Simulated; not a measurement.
# Mending a single-point calculation on AlNi

System: AlNi (6 atoms in the cell).
Method of the first run: DFT, PBE, plane waves, PAW.

The structure derives from an entry of the Crystallography Open Database. Text and figures count atoms from 1; the logs count them from 0 in places.

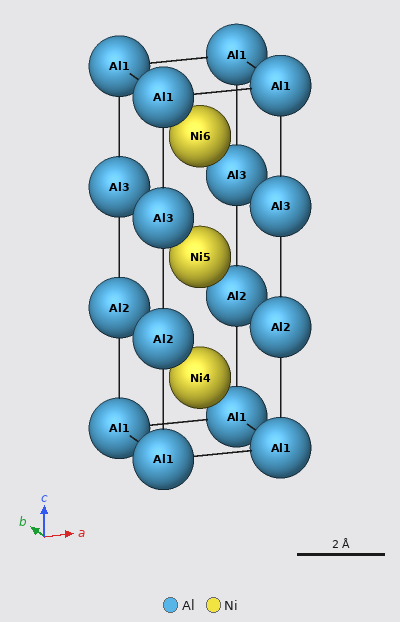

The input geometry (spheres-only view of the cell of the calculation, seen slightly off an axis; atoms are numbered from 1 in the order of the input). An atom can appear more than once, as a periodic image.

Input file, the first run:
```yaml
crystal:
  lattice:
    - [0.0, -2.8930835334, 0.0]
    - [0.0, 0.0, -2.8930835334]
    - [8.6792506003, 0.0, 0.0]
  atoms:
    - { symbol: Al, position: [0.0, 1.0, 0.0] }
    - { symbol: Al, position: [0.0, 1.0, 0.3333333333] }
    - { symbol: Al, position: [0.0, 1.0, 0.6666666667] }
    - { symbol: Ni, position: [0.5, 0.5, 0.1666666667] }
    - { symbol: Ni, position: [0.5, 0.5, 0.5] }
    - { symbol: Ni, position: [0.5, 0.5, 0.8333333333] }
basis:
  ecutwfc: 420
kpoints:
  mp_grid: { grid: [20, 20, 7] }
hamiltonian:
  xc: pbe
scf:
  occupations: { method: gaussian, width: 0.15 }
  max_iter: 60
output:
  forces: true
  eigenvalues: true
  stress: true
magnetization:
  spin_polarized: "yes please"
```

Launched with:
```bash
dft run input.yaml --threads 2 --pin off --max-ram 5120MiB --backend cpu --events-out ev --progress --plain --runs-dir out
```

Hardware: 2 threads of Intel Xeon (Granite Rapids), 32 GiB of memory available, shared host.

Output (the first run):
```
Error: YAML parse error: error: line 27 column 19: invalid boolean (strict mode expects true/false)
  --> <input>:27:19
   |
25 |   stress: true
26 | magnetization:
27 |   spin_polarized: "yes please"
   |                   ^ invalid boolean (strict mode expects true/false)
```

Q: Diagnose this run and give a change of the input that cures it.

A: This input holds a deliberate fault: a value of the wrong type (`magnetization.spin_polarized`). The program refused the input: “YAML parse error: error: line 27 column 19: invalid boolean (strict mode expects true/false) --> <input>:27:19 | 25 | stress: true 26 | magnetization: 27 | spin_polarized: "yes please" | ^ invalid boolean (strict mode expects true/false)”

A run of the same system that converges differs from this input as follows (lines with − go, lines with + come):
```diff
-  max_iter: 60
-magnetization:
-  spin_polarized: "yes please"
```

Output, shortened to warnings, some set-up lines, iterations and results (the second run):
```
Basis set: ecut = 420 eV, 1393 PW (Γ), exchange–correlation on 40×40×120 points (8 copies of the dense FFT grid, shifted against one another)
Symmetry: 48 space group operations
k-points: 264 of 2800
Initial density: superposition of atomic densities (neutral atoms: chi_scale 0, normalization atom), corrected by the library's trained network
[...]
SCF iter   1: F=—  HF=-19135.605813 eV  |F-HF|=—  |Δ(HF+E_count)|=         —  Δρ=1.18e-3  dr2=4.72e-4  ethr=1.77e-3  ⟨swp⟩=6.7  Hψ=40740  notcnv=0
SCF iter   2: F=—  HF=-19135.605490 eV  |F-HF|=—  |Δ(HF+E_count)|=   3.23e-4  Δρ=9.55e-4  dr2=4.06e-4  ethr=7.49e-7  ⟨swp⟩=2.3  Hψ=19503  notcnv=0
SCF iter   3: F=—  HF=-19135.605596 eV  |F-HF|=—  |Δ(HF+E_count)|=   1.07e-4  Δρ=1.03e-3  dr2=4.06e-4  ethr=6.45e-7  ⟨swp⟩=2.0  Hψ=14227  notcnv=0
SCF iter   4: F=—  HF=-19135.605543 eV  |F-HF|=—  |Δ(HF+E_count)|=   5.30e-5  Δρ=2.91e-4  dr2=2.89e-5  ethr=6.44e-7  ⟨swp⟩=2.3  Hψ=12302  notcnv=0
SCF iter   5: F=—  HF=-19135.605710 eV  |F-HF|=—  |Δ(HF+E_count)|=   1.67e-4  Δρ=9.59e-5  dr2=3.41e-6  ethr=4.59e-8  ⟨swp⟩=2.5  Hψ=14307  notcnv=0
SCF iter   6: F=—  HF=-19135.605710 eV  |F-HF|=—  |Δ(HF+E_count)|=   3.97e-7  Δρ=2.94e-5  dr2=3.64e-7  ethr=5.41e-9  ⟨swp⟩=1.1  Hψ=10137  notcnv=0
SCF iter   7: F=-19135.605710 eV  HF=-19135.605710 eV  |F-HF|=2.64e-8  |Δ(HF+E_count)|=   6.24e-8  Δρ=8.76e-6  dr2=3.33e-8  ethr=1.59e-10  ⟨swp⟩=7.4  Hψ=42314  notcnv=0
SCF 1 converged in 7 iterations: F = -19135.605710 eV  dr2 = 3.33e-8
SCF converged after 7 iterations
Free energy (F): -19135.605710 eV
Harris-Foulkes:  -19135.605710 eV  (|F-HF|=2.64e-8)
Internal energy: -19135.577744 eV  (E = F + TS)
E sigma→0 (E₀):  -19135.591727 eV
Entropy (-TS):   -0.027966 eV (-4.661 meV/atom)
Fermi energy:    13.771561 eV
--- Per-component energies (eV) ---
  E_band       = -1019.863814
  E_kinetic    = 931.732779
  E_local      = -13392.813770  (includes V_loc(G=0)·N_el)
  E_nonlocal   = 1943.285982
  E_hartree    = 5762.184807
  E_xc         = -378.217502
  E_vxc        = -421.071284  (∫ρ·V_xc dr)
  E_paw        = -6301.206116  (= ΣΔE_a)
  E_vpaw       = -1605.395843  (= ΣTr[D̂ρ^β])
  E_aug_tail   = 0.001459  (compensation charges beyond the density's cutoff)
  E_ewald      = -7700.545383
  E_smearing   = -0.027966  (= −TS)
  E_closure    = 0.000000  (closes the sum)
  Σ components = -19135.605710   (vs F -19135.605710, Δ=0.00e0)
--- Forces (eV/Å), atoms counted from 1 ---
  atom   1  Al     0.00000000     0.00000000     0.00000000
  atom   2  Al     0.00000000     0.00000000     0.00000000
  atom   3  Al    -0.00000000     0.00000000     0.00000000
  atom   4  Ni    -0.00000000     0.00000000    -0.00000000
  atom   5  Ni     0.00000000     0.00000000     0.00000000
  atom   6  Ni     0.00000000     0.00000000     0.00000000
  max |Σ_I F_I| component: 1.14e-27 eV/Å
--- Stress (GPa, compression-positive) ---
       -0.008856       0.000000       0.000000
       -0.000000       0.026252       0.000000
        0.000000       0.000000       0.026252
  P = ⅓ Tr σ = 0.0145 GPa (0.145 kbar)
```

The two runs side by side:

```csv
quantity,the first run,the second run
outcome,refused,converged
free energy per atom (eV),–,−3189.2676
gap on the mesh (eV),–,0.00
pressure (GPa),–,0.01
volume per atom (Å³),–,12.11
largest force (eV/Å),–,0.000
SCF iterations,–,7
irreducible k-points,–,264
plane waves at Γ,–,1393
```

Notes on the second run: The run has no spin polarisation, so a magnetic state may lie lower.
